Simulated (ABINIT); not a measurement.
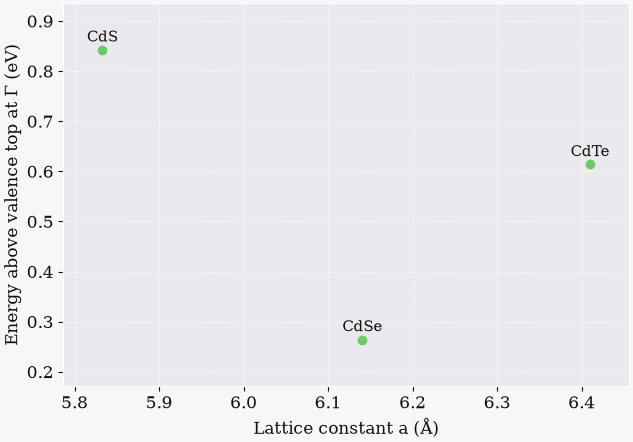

Lowest conduction level at Γ, counted from the valence-band top at Γ, for three zincblende crystals against the lattice constant, each in its database cell. All by ABINIT with LDA, without spin-orbit coupling, no moments; potentials: JTH PAW LDA v2.0.

**How does the value at Γ change from S to Te?**

CdS 0.84, CdSe 0.26 and CdTe 0.61 eV: it doesn't move in one direction down the group.

```
compound  a (Å)    k mesh  Γ (eV)
     CdS  5.833  10×10×10    0.84
    CdSe  6.141  10×10×10    0.26
    CdTe  6.410     9×9×9    0.61
```

LDA, GGA and most meta-GGA functionals understate gaps. Spin-orbit coupling is left out, which matters for Te and Se. The usual form of CdS is wurtzite, though both occur. The usual form of CdSe is wurtzite, though both occur. The cells aren't all at rest for this functional, so they lie at different pressures.

Time and hardware: 3 timed runs behind this (LDA single point; inputs of 2 atoms) needed 26 to 83 s of wall time each, on one thread of various Arm Neoverse processors. Launch command: `abinit run.abi > log 2>&1`. The hosts were shared with other jobs, which can slow a run.
